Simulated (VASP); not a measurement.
H$_{8}$N$_{2}$O: efg calculation (part 2 of 3)

The same run, continued: H$_{8}$N$_{2}$O (44 atoms in the cell); Kohn-Sham DFT of a periodic cell, RPBE, VASP PAW PBE potentials, recommended, no spin polarisation (VASP 6.6.1); cutoff 520 eV, 3×5×3 k-mesh, fermi-dirac of 0.02 eV. The structure derives from a Materials Project entry.

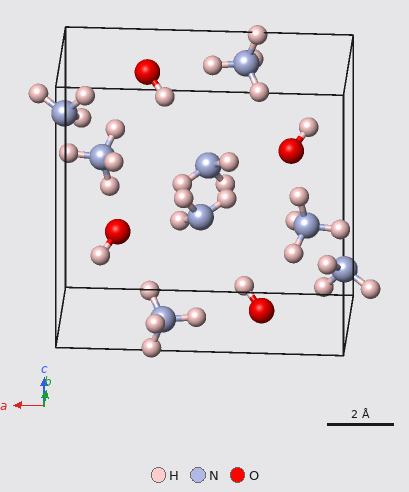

Fig. 1: The structure (ball-and-stick view of the cell of the calculation, seen at an oblique angle).

### Parts of OUTCAR, continued
```
   k-points           NKPTS =     12   k-points in BZ     NKDIM =     12   number of bands    NBANDS=     76
   number of dos      NEDOS =    301   number of ions     NIONS =     44
   total plane-waves  NPLWV = 176400
   dimension x,y,z NGX =    70 NGY =   36 NGZ =   70
   dimension x,y,z NGXF=   140 NGYF=   72 NGZF=  140
   ions per type =              32   8   4
   NGX,Y,Z   is equivalent  to a cutoff of  13.19, 13.47, 13.29 a.u.
   NGXF,Y,Z  is equivalent  to a cutoff of  26.38, 26.94, 26.57 a.u.
 SYSTEM =  H8N2O
   PREC   = accura    normal or accurate (medium, high low for compatibility)
   ISTART =      0    job   : 0-new  1-cont  2-samecut
   ICHARG =      2    charge: 1-file 2-atom 10-const
   ISPIN  =      1    spin polarized calculation?
   LNONCOLLINEAR =      F non collinear calculations
   LSORBIT =      F    spin-orbit coupling
   LASPH  =      T    aspherical Exc in radial PAW
   ENCUT  =  520.0 eV  38.22 Ry    6.18 a.u.  16.41  8.26 16.29*2*pi/ulx,y,z
   NELM   =    100;   NELMIN=  2; NELMDL= -5     # of ELM steps
   EDIFF  = 0.1E-07   stopping-criterion for ELM
   LREAL  =      T    real-space projection
   EDIFFG = 0.1E-06   stopping-criterion for IOM
   NSW    =      0    number of steps for IOM
   IBRION =     -1    ionic relax: 0-MD 1-quasi-New 2-CG
   NFREE  =      0    steps in history (QN), initial steepest desc. (CG)
   ISIF   =      2    stress and relaxation
   ISYM   =      2    0-nonsym 1-usesym 2-fastsym
   POTIM  = 0.5000    time-step for ionic-motion
   TEBEG  =    0.0;   TEEND  =   0.0 temperature during run
   PSTRESS=    0.0 pullay stress
   NELECT =      96.0000    total number of electrons
   NUPDOWN=      -1.0000    fix difference up-down
   EMIN   =  10.00;   EMAX   =-10.00  energy-range for DOS
   EFERMI =   0.00;   METHOD = LEGACY
   ISMEAR =    -1;   SIGMA  =   0.02  broadening in eV -4-tet -1-fermi 0-gaus
   EFERMI_NEDOS =   21; number of points for ismear=-14 and -15
   IALGO  =     68    algorithm
   IMIX   =      4    mixing-type and parameters
     AMIX     =   0.40;   BMIX     =  1.00
     AMIX_MAG =   1.60;   BMIX_MAG =  1.00
  volume/ion in A,a.u.               =       7.81        52.67
  Fermi-wavevector in a.u.,A,eV,Ry     =   1.070406  2.022774 15.589134  1.145769
  Thomas-Fermi vector in A             =   2.206115
   LORBIT       =      0    0 simple, 1 ext, 2 COOP (PROOUT), +10 PAW based schemes
   GGA     = RP    functional components
   LHFCALC =     F    Hartree Fock is set to
   AEXX    =    0.0000 exact exchange contribution
   IVDW    =     0    specifies the selected vdW correction
   LEPSILON=     F    determine dielectric tensor
   LRPA    =     F    only Hartree local field effects (RPA)
 non-spin polarized calculation
 RMM-DIIS sequential band-by-band and
  energy-cutoff  :      520.00
  volume of cell :      343.44
 maximum number of plane-waves:      9289
 NGX is ok and might be reduce to    70
   NGX = 33   NGY = 17   NGZ = 33

 number of electron      96.0000009 magnetization

 Free energy of the ion-electron system (eV)
  ---------------------------------------------------
  ext. energy  EPLUGINS =         0.00000000
  ---------------------------------------------------
  free energy    TOTEN  =      -213.31187164 eV

  energy without entropy =     -213.31187164  energy(sigma->0) =     -213.31187164

 E-fermi :  -1.1834     XC(G=0):  -7.2618     alpha+bet : -5.4688

 val. band max:       -1.7154256044   @ k =   0.0000   0.4000   0.0000
 cond. band min:       2.4319394265   @ k =   0.0000   0.0000   0.0000
 fundamental gap:      4.1473650309
 Fermi energy:        -1.1833961782

 k-point     1 :       0.0000    0.0000    0.0000
  band No.  band energies     occupation
      1     -19.5965      2.00000
      2     -19.4072      2.00000
      3     -19.1912      2.00000
      4     -18.9895      2.00000
      5     -18.6239      2.00000
      6     -18.3794      2.00000
      7     -18.3708      2.00000
      8     -18.1244      2.00000
      9     -17.0871      2.00000
     10     -17.0708      2.00000
     11     -16.8272      2.00000
     12     -16.8244      2.00000
     13      -8.9988      2.00000
     14      -8.8370      2.00000
     15      -8.7314      2.00000
     16      -8.5342      2.00000
     17      -8.4642      2.00000
     18      -8.4359      2.00000
     19      -8.4194      2.00000
     20      -8.4109      2.00000
     21      -8.3459      2.00000
     22      -8.2552      2.00000
     23      -8.1069      2.00000
     24      -8.0529      2.00000
     25      -7.3331      2.00000
     26      -7.2838      2.00000
     27      -7.0146      2.00000
     28      -7.0129      2.00000
     29      -6.9683      2.00000
     30      -6.9630      2.00000
     31      -6.7243      2.00000
     32      -6.6636      2.00000
     33      -5.7691      2.00000
     34      -5.7359      2.00000
     35      -5.5908      2.00000
     36      -5.5527      2.00000
     37      -2.6231      2.00000
     38      -2.5976      2.00000
     39      -2.4065      2.00000
     40      -2.3340      2.00000
     41      -2.2979      2.00000
     42      -2.0536      2.00000
     43      -2.0217      2.00000
     44      -2.0045      2.00000
     45      -1.9626      2.00000
     46      -1.9182      2.00000
     47      -1.8847      2.00000
     48      -1.8580      2.00000
     49       2.4319      0.00000
     50       4.3416      0.00000
     51       4.5409      0.00000
     52       4.8238      0.00000
     53       5.5645      0.00000
     54       5.6425      0.00000
     55       5.9378      0.00000
     56       6.3077      0.00000
     57       6.5792      0.00000
     58       6.8572      0.00000
     59       7.1168      0.00000
     60       7.3791      0.00000

 k-point     2 :       0.3333    0.0000    0.0000
  band No.  band energies     occupation
      1     -19.5611      2.00000
      2     -19.4729      2.00000
      3     -19.1237      2.00000
      4     -19.0294      2.00000
      5     -18.5912      2.00000
      6     -18.5010      2.00000
      7     -18.2478      2.00000
      8     -18.1565      2.00000
      9     -17.0819      2.00000
     10     -17.0738      2.00000
     11     -16.8265      2.00000
     12     -16.8252      2.00000
     13      -8.9866      2.00000
     14      -8.9200      2.00000
     15      -8.6640      2.00000
     16      -8.5940      2.00000
     17      -8.4579      2.00000
     18      -8.4528      2.00000
     19      -8.3979      2.00000
     20      -8.3663      2.00000
     21      -8.3599      2.00000
     22      -8.2840      2.00000
     23      -8.1008      2.00000
     24      -8.0726      2.00000
     25      -7.2554      2.00000
     26      -7.2272      2.00000
     27      -6.9980      2.00000
     28      -6.9909      2.00000
     29      -6.9721      2.00000
     30      -6.9718      2.00000
     31      -6.7095      2.00000
     32      -6.6789      2.00000
     33      -5.8691      2.00000
     34      -5.8576      2.00000
     35      -5.5118      2.00000
     36      -5.4987      2.00000
     37      -2.6171      2.00000
     38      -2.6096      2.00000
     39      -2.4805      2.00000
     40      -2.4079      2.00000
     41      -2.1365      2.00000
     42      -2.0520      2.00000
     43      -2.0425      2.00000
     44      -1.9931      2.00000
     45      -1.9619      2.00000
     46      -1.9213      2.00000
     47      -1.9085      2.00000
     48      -1.8818      2.00000
     49       2.8260      0.00000
     50       3.7072      0.00000
     51       4.7132      0.00000
     52       5.0576      0.00000
     53       5.2770      0.00000
     54       5.7884      0.00000
     55       6.1787      0.00000
     56       6.4050      0.00000
     57       6.5743      0.00000
     58       7.0167      0.00000
     59       7.1585      0.00000
     60       7.1859      0.00000

 k-point     3 :       0.0000    0.2000    0.0000
  band No.  band energies     occupation
      1     -19.5066      2.00000
      2     -19.3165      2.00000
      3     -19.1149      2.00000
      4     -18.9109      2.00000
      5     -18.7157      2.00000
      6     -18.4830      2.00000
      7     -18.4471      2.00000
      8     -18.2083      2.00000
      9     -17.0565      2.00000
     10     -17.0451      2.00000
     11     -16.8478      2.00000
     12     -16.8438      2.00000
     13      -9.0076      2.00000
     14      -8.7831      2.00000
     15      -8.7463      2.00000
     16      -8.7075      2.00000
     17      -8.5404      2.00000
     18      -8.5183      2.00000
     19      -8.4856      2.00000
     20      -8.4584      2.00000
     21      -8.2413      2.00000
     22      -8.2360      2.00000
     23      -8.1990      2.00000
     24      -8.1005      2.00000
     25      -7.4098      2.00000
     26      -7.2919      2.00000
     27      -7.0329      2.00000
     28      -7.0170      2.00000
     29      -6.9684      2.00000
     30      -6.9658      2.00000
     31      -6.7751      2.00000
     32      -6.7564      2.00000
     33      -5.6537      2.00000
     34      -5.5595      2.00000
     35      -5.4503      2.00000
     36      -5.4438      2.00000
     37      -2.6178      2.00000
     38      -2.4886      2.00000
     39      -2.4693      2.00000
     40      -2.2744      2.00000
     41      -2.2479      2.00000
     42      -2.1440      2.00000
     43      -2.0838      2.00000
     44      -2.0090      2.00000
     45      -1.9994      2.00000
     46      -1.9029      2.00000
     47      -1.8696      2.00000
     48      -1.8156      2.00000
     49       2.9369      0.00000
     50       4.6764      0.00000
     51       4.7814      0.00000
     52       4.9165      0.00000
     53       5.5702      0.00000
     54       5.8580      0.00000
     55       5.9907      0.00000
     56       6.2882      0.00000
     57       6.8241      0.00000
     58       6.9882      0.00000
     59       7.0175      0.00000
     60       7.2170      0.00000

 k-point     4 :       0.3333    0.2000    0.0000
  band No.  band energies     occupation
      1     -19.4717      2.00000
      2     -19.3839      2.00000
      3     -19.0451      2.00000
      4     -18.9504      2.00000
      5     -18.6830      2.00000
      6     -18.5928      2.00000
      7     -18.3351      2.00000
      8     -18.2418      2.00000
      9     -17.0524      2.00000
     10     -17.0466      2.00000
     11     -16.8471      2.00000
     12     -16.8451      2.00000
     13      -8.9786      2.00000
     14      -8.8864      2.00000
     15      -8.6843      2.00000
     16      -8.6836      2.00000
     17      -8.5800      2.00000
     18      -8.5775      2.00000
     19      -8.4675      2.00000
     20      -8.4416      2.00000
     21      -8.2500      2.00000
     22      -8.2066      2.00000
     23      -8.1821      2.00000
     24      -8.1327      2.00000
     25      -7.3182      2.00000
     26      -7.2512      2.00000
     27      -7.0422      2.00000
     28      -7.0325      2.00000
     29      -6.9691      2.00000
     30      -6.9647      2.00000
     31      -6.7772      2.00000
     32      -6.7660      2.00000
     33      -5.7007      2.00000
     34      -5.6595      2.00000
     35      -5.4062      2.00000
     36      -5.3956      2.00000
     37      -2.5787      2.00000
     38      -2.5224      2.00000
     39      -2.4751      2.00000
     40      -2.3703      2.00000
     41      -2.1822      2.00000
     42      -2.1339      2.00000
     43      -2.0717      2.00000
     44      -2.0379      2.00000
     45      -1.9665      2.00000
     46      -1.9027      2.00000
     47      -1.8645      2.00000
     48      -1.8271      2.00000
     49       3.2657      0.00000
     50       4.0354      0.00000
     51       4.9165      0.00000
     52       5.1980      0.00000
     53       5.4220      0.00000
     54       5.8477      0.00000
     55       6.2976      0.00000
     56       6.4050      0.00000
     57       6.5783      0.00000
     58       6.9264      0.00000
     59       6.9707      0.00000
     60       7.2113      0.00000

 k-point     5 :       0.0000    0.4000    0.0000
  band No.  band energies     occupation
      1     -19.2672      2.00000
      2     -19.0743      2.00000
      3     -18.9661      2.00000
      4     -18.9210      2.00000
      5     -18.7397      2.00000
      6     -18.6942      2.00000
      7     -18.6484      2.00000
      8     -18.4277      2.00000
      9     -16.9805      2.00000
     10     -16.9799      2.00000
     11     -16.9064      2.00000
     12     -16.8972      2.00000
     13      -9.0122      2.00000
     14      -8.9291      2.00000
     15      -8.7531      2.00000
     16      -8.6943      2.00000
     17      -8.6376      2.00000
     18      -8.5700      2.00000
     19      -8.5518      2.00000
     20      -8.5322      2.00000
     21      -8.3833      2.00000
     22      -8.3355      2.00000
     23      -8.1318      2.00000
     24      -8.1258      2.00000
     25      -7.4120      2.00000
     26      -7.2966      2.00000
     27      -7.2277      2.00000
     28      -7.1973      2.00000
     29      -6.9102      2.00000
     30      -6.8897      2.00000
     31      -6.8342      2.00000
     32      -6.8223      2.00000
     33      -5.4575      2.00000
     34      -5.3642      2.00000
     35      -5.2883      2.00000
     36      -5.2379      2.00000
     37      -2.6595      2.00000
     38      -2.4341      2.00000
     39      -2.3495      2.00000
     40      -2.2332      2.00000
     41      -2.2187      2.00000
     42      -2.1371      2.00000
     43      -2.1190      2.00000
     44      -2.0641      2.00000
     45      -2.0459      2.00000
     46      -1.9783      2.00000
     47      -1.8360      2.00000
     48      -1.7154      2.00000
     49       4.0366      0.00000
     50       4.9623      0.00000
     51       5.0316      0.00000
     52       5.2162      0.00000
     53       5.5316      0.00000
     54       5.6934      0.00000
     55       6.3128      0.00000
     56       6.5092      0.00000
     57       6.7397      0.00000
     58       6.9377      0.00000
     59       7.1214      0.00000
     60       7.2345      0.00000

 [... the levels of 6 k-points are left out ...]

 k-point    12 :       0.3333    0.4000    0.3333
  band No.  band energies     occupation
      1     -19.2117      2.00000
      2     -19.1665      2.00000
      3     -18.9471      2.00000
      4     -18.9069      2.00000
      5     -18.7620      2.00000
      6     -18.7154      2.00000
      7     -18.5410      2.00000
      8     -18.4896      2.00000
      9     -16.9799      2.00000
     10     -16.9798      2.00000
     11     -16.9025      2.00000
     12     -16.9002      2.00000
     13      -8.9387      2.00000
     14      -8.8993      2.00000
     15      -8.8129      2.00000
     16      -8.7824      2.00000
     17      -8.6132      2.00000
     18      -8.5955      2.00000
     19      -8.5541      2.00000
     20      -8.5487      2.00000
     21      -8.3038      2.00000
     22      -8.2719      2.00000
     23      -8.1871      2.00000
     24      -8.1713      2.00000
     25      -7.3435      2.00000
     26      -7.3100      2.00000
     27      -7.2187      2.00000
     28      -7.2075      2.00000
     29      -6.9072      2.00000
     30      -6.8970      2.00000
     31      -6.8503      2.00000
     32      -6.8418      2.00000
     33      -5.4222      2.00000
     34      -5.3884      2.00000
     35      -5.2881      2.00000
     36      -5.2622      2.00000
     37      -2.5445      2.00000
     38      -2.4572      2.00000
     39      -2.4172      2.00000
     40      -2.3838      2.00000
     41      -2.1451      2.00000
     42      -2.1199      2.00000
     43      -2.0477      2.00000
     44      -2.0385      2.00000
     45      -2.0233      2.00000
     46      -1.9566      2.00000
     47      -1.8372      2.00000
     48      -1.7852      2.00000
     49       4.3945      0.00000
     50       4.7232      0.00000
     51       4.8698      0.00000
     52       5.0202      0.00000
     53       5.6747      0.00000
     54       5.9446      0.00000
     55       6.0336      0.00000
     56       6.1943      0.00000
     57       6.7982      0.00000
     58       6.9535      0.00000
     59       6.9840      0.00000
     60       7.0840      0.00000
 [bands above 60 left out]

------------------------ aborting loop because EDIFF is reached ----------------------------------------

  FORCE on cell =-STRESS in cart. coord.  units (eV):
  Direction    XX          YY          ZZ          XY          YZ          ZX
  --------------------------------------------------------------------------------------
  -------------------------------------------------------------------------------------
  Total        2.8355355     -0.0170752     -0.3080066      0.0000000      0.0000000      0.0000000
  in kB       13.2280419     -0.0796572     -1.4368800      0.0000000      0.0000000      0.0000000
  external PRESSURE =       3.9038349 kB  Pullay stress =       0.0000000 kB

 VOLUME and BASIS-vectors are now :
 -----------------------------------------------------------------------------
  energy-cutoff  :      520.00
  volume of cell :      343.44
      direct lattice vectors                 reciprocal lattice vectors
     8.824305000  0.000000000  0.000000000     0.113323372  0.000000000  0.000000000
     0.000000000  4.443497000  0.000000000     0.000000000  0.225047975  0.000000000
     0.000000000  0.000000000  8.758802000     0.000000000  0.000000000  0.114170865

 POSITION                                       TOTAL-FORCE (eV/Angst)
```

Time and hardware: the VASP run behind this (44 atoms in its input) took 12 min of wall time on one MPI rank of Intel Xeon Platinum 8259CL (Skylake/Cascade Lake). Launch command: `mpirun -np 1 vasp_std > vasp.out`. The host was shared with other jobs, which can slow a run.
